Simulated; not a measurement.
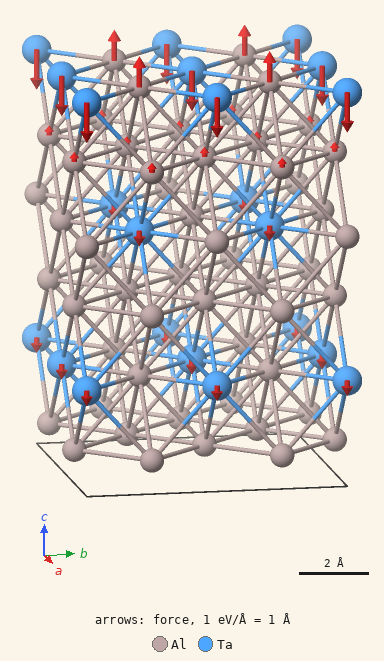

Starting geometry of a slab of composition TaAl3 (cut from the I4/mmm phase) with the computed forces as red arrows. The picture is a ball-and-stick view of the 2 × 2 repeat of the cell, outlined in the plane, without the vacuum, seen slightly off an axis.

The slab is the (0 0 1) face of TaAl3.

The calculation used DFT PBE, scalar-relativistic, plane waves, PAW.

The input:
```yaml
crystal:
  lattice:
    - [3.8591726331, 0.0, 0.0]
    - [0.0, 3.8591726331, 0.0]
    - [0.0, 0.0, 25.7061625641]
  atoms:
    - { symbol: Al, position: [0.5, 0.0, 0.2917588334] }
    - { symbol: Al, position: [0.0, 0.5, 0.2917588334] }
    - { symbol: Ta, position: [0.0, 0.0, 0.3750553] }
    - { symbol: Al, position: [0.5, 0.5, 0.3750553] }
    - { symbol: Al, position: [0.0, 0.5, 0.4583517667] }
    - { symbol: Al, position: [0.5, 0.0, 0.4583517667] }
    - { symbol: Ta, position: [0.5, 0.5, 0.5416482333] }
    - { symbol: Al, position: [0.0, 0.0, 0.5416482333] }
    - { symbol: Al, position: [0.5, 0.0, 0.6249447] }
    - { symbol: Al, position: [0.0, 0.5, 0.6249447] }
    - { symbol: Ta, position: [0.0, 0.0, 0.7082411666] }
    - { symbol: Al, position: [0.5, 0.5, 0.7082411666] }
basis:
  ecutwfc: 420
kpoints:
  mp_grid: { grid: [9, 9, 1] }
hamiltonian:
  xc: pbe
scf:
  occupations: { method: gaussian, width: 0.1 }
output:
  forces: true
  eigenvalues: true
  write_density: true
  write_potential: true
  elf: true
  volumetric_format: npy
relax:
  adjacent_minimum: "off"
  f_tol: 0.02
  max_steps: 60
efield:
  axis: 3
  dipole_correction: true
  ramp_width: 0.04
```

Run as
```bash
dft run input.yaml --threads 2 --pin off --max-ram 5632MiB --backend cpu --events-out ev --progress --plain --runs-dir out
```

Is this structure relaxed? If not, where do the atoms go?

It isn't relaxed: the largest force vector, on Ta11, is 1.19 eV/Å. The final displacements follow the starting forces only in part (cosine between the two patterns 0.81). The atom that moves furthest relative to the layer's centre is Al12 (0.27 Å along the normal (+c)). By element the largest moves are Al 0.27 Å, Ta 0.10 Å. The cell stays as it was. Near-neighbour distances that change, for instance: Al10–Al12 2.882 → 3.079 Å, Al10–Ta11 2.882 → 2.800 Å, Ta7–Al10 2.882 → 2.941 Å, Ta3–Al5 2.882 → 2.932 Å. Bond angles that change, for instance: Ta11–Al12–Ta11 180.0° → 164.6°. After 4 geometry steps the energy has fallen by 0.225 eV per cell of the calculation. The largest force component goes from 1.2 to 0.014 eV/Å.

Timing: the PBE relaxation behind this (12 atoms in its input) took 82 s (wall time) on 2 threads of Arm Neoverse V2, with a peak memory of 0.63 GiB. The host was shared with other jobs. The program was a development build.
